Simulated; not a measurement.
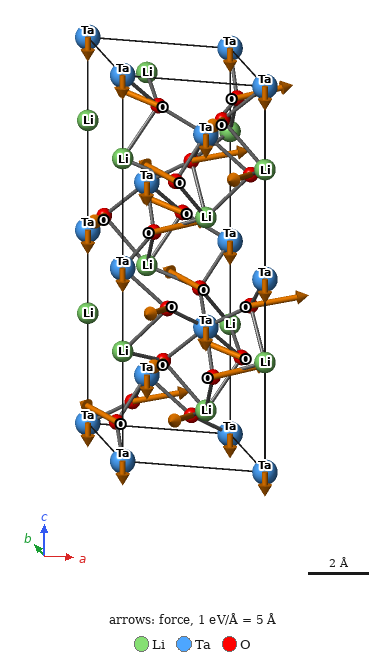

Starting geometry of solid LiTaO₃ (set up in R3c) with the computed forces as orange arrows. A ball-and-stick model of the conventional cell (3 times the calculation's cell), seen slightly off an axis. Lengths and directions refer to the drawn axes.

Case: volume × 0.94, shape and atoms relaxed.

Theory: DFT r2SCAN, scalar-relativistic, plane waves, PAW. Set-up: plane-wave cutoff 500 eV; k-point mesh 6 × 6 × 6; occupations gaussian; smearing width 0.02 eV; no spin polarisation; cell relaxed at fixed volume; force threshold 0.01 eV/Å; at most 30 steps.

### What follows when this structure is relaxed?

It isn't relaxed: the largest force vector, on O atoms, is 0.40 eV/Å. The final displacements follow the starting forces only in part (cosine between the two patterns 0.82). The largest moves relative to the cell, 0.032 Å, are those of O atoms. By element the largest moves are O 0.032 Å, Li 0.018 Å, Ta 0.001 Å. The drawn cell changes at constant volume: a = b 5.025 → 5.019 Å (−0.1 %), c 13.557 → 13.591 Å (+0.3 %). Near-neighbour distances that change, for instance: Li–O 1.971 → 1.950 Å, O–Ta 1.885 → 1.899 Å, Li–Ta 2.922 → 2.911 Å, Li–O 2.220 → 2.208 Å. The space group stays R3c (No. 161). Over 3 accepted moves (4 points after the start) the energy falls by 33.8 meV per cell of the calculation. The largest force component goes from 0.4 to 0.0072 eV/Å. The pressure goes from 13.01 to 9.38 GPa. The SCF was repeated once at an unchanged geometry on a basis and grid sized afresh for the cell, which shifted the energy by less than 0.05 meV per cell of the calculation at most. The run took 60 s on 2 threads of Intel(R) Xeon(R) Platinum 8223CL CPU @ 3.00GHz (Skylake/Cascade Lake) (shared host), peak memory 0.71 GiB.
